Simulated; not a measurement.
System: a (110) slab cut from SiC (F-43m), unrelaxed, ended by SiC planes, 16 atoms in the cell.

```yaml
crystal:
  lattice:
    - [3.09693, 0.00000, 0.00000]
    - [0.00000, 4.37973, 0.00000]
    - [0.00000, 0.00000, 25.83927]
  atoms:
    - { symbol: Si, position: [0.00000, 0.25000, 0.29026] }
    - { symbol: C, position: [0.50000, 0.50000, 0.29026] }
    - { symbol: Si, position: [0.50000, 0.75000, 0.35018] }
    - { symbol: C, position: [0.00000, 0.00000, 0.35018] }
    - { symbol: Si, position: [0.00000, 0.25000, 0.41011] }
    - { symbol: C, position: [0.50000, 0.50000, 0.41011] }
    - { symbol: Si, position: [0.50000, 0.75000, 0.47004] }
    - { symbol: C, position: [0.00000, 0.00000, 0.47004] }
    - { symbol: Si, position: [0.00000, 0.25000, 0.52996] }
    - { symbol: C, position: [0.50000, 0.50000, 0.52996] }
    - { symbol: Si, position: [0.50000, 0.75000, 0.58989] }
    - { symbol: C, position: [0.00000, 0.00000, 0.58989] }
    - { symbol: Si, position: [0.00000, 0.25000, 0.64982] }
    - { symbol: C, position: [0.50000, 0.50000, 0.64982] }
    - { symbol: Si, position: [0.50000, 0.75000, 0.70974] }
    - { symbol: C, position: [0.00000, 0.00000, 0.70974] }
```

DFT PBE, scalar-relativistic, plane waves, PAW, no spin polarisation, 9×6×1 k mesh, 420 eV cutoff.

What does the potential across the slab give for the band edges against vacuum?

From the vacuum level at the right face the ionisation potential is 5.17 eV and the electron affinity 4.84 eV; the left face gives the same. The slab's gap, their difference before rounding, is 0.33 eV. The two vacuum levels nearly agree, so the slab has next to no dipole along its normal. The outermost atoms are 10.8 Å apart, which leaves 15.0 Å of vacuum in a cell 25.8 Å high.

The atoms aren't at rest in this cell (largest force 3.4 eV/Å), so the relaxed material can differ.

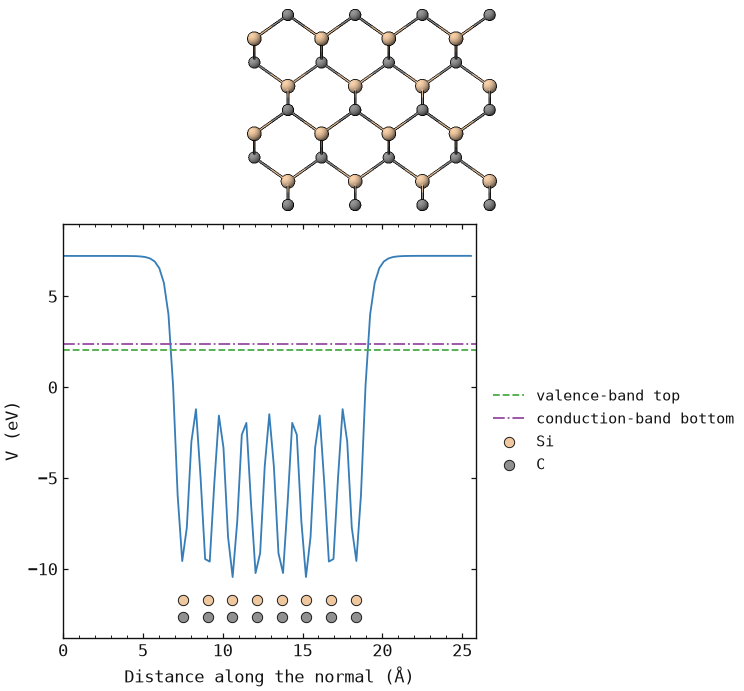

Plane-averaged electrostatic potential energy of an electron across the slab; circles at the bottom mark the heights of the atoms. The structure is drawn too.

Run time: the PBE single point behind this (16 atoms in its input) took 11 s on 4 threads of Intel Xeon Platinum 8175M (Skylake/Cascade Lake), with a peak memory of 0.89 GiB. Command: `dft run input.yaml --threads 4 --pin off --max-ram 8192MiB --backend cpu --events-out ev --progress --plain --runs-dir out`. The host was shared, so the time is rough. The program was a development build.
